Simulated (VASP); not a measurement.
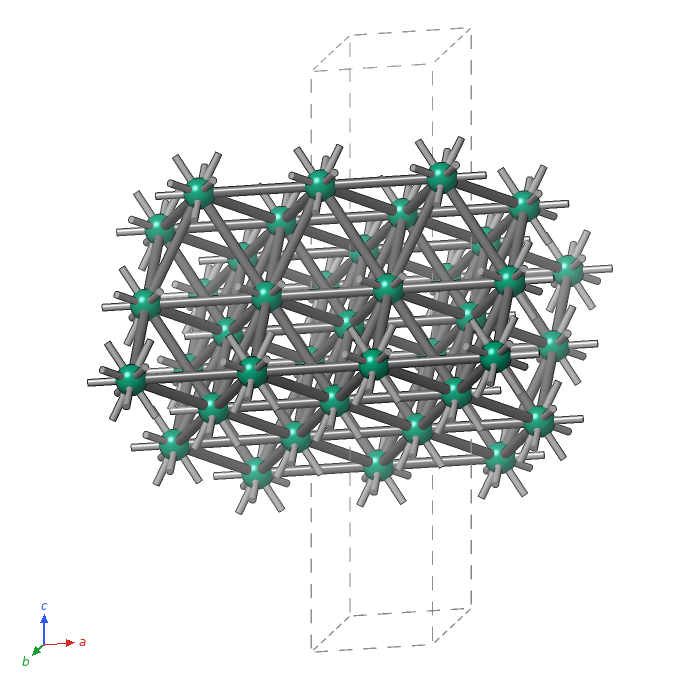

A cut-out of a periodic net derived from a crystal structure. Nodes are coloured by topological kind. Edges to nodes outside the piece are drawn as stubs.

What net is this?

A uninodal 12-connected, three-periodic net. It is the fcu net, known from cubic close packing.

Give point symbol and coordination sequence.

3^24.4^36.5^6, sequence 12, 42, 92, 162, 252, 362.

Origin of the net. System AgPd (space group R-3m, No. 166); source of the atomic positions: a cell listed in the Materials Project, as set up for an electronic-structure calculation. Bonds are taken as Ag–Ag below 3.2 Å, Ag–Pd below 3.2 Å and Pd–Pd below 3.2 Å. Atoms with one bond or none are removed and atoms with two bonds are replaced by edges, until no such atom is left. Ag and Pd are 12-connected nodes.

Time and hardware: the PBE single point behind this (2 atoms in its input) needed 2.6 min (wall time) on one MPI rank of Intel Xeon Platinum 8488C (Sapphire Rapids). The command was `mpirun -np 1 vasp_std > vasp.out`. The host was shared with other jobs.
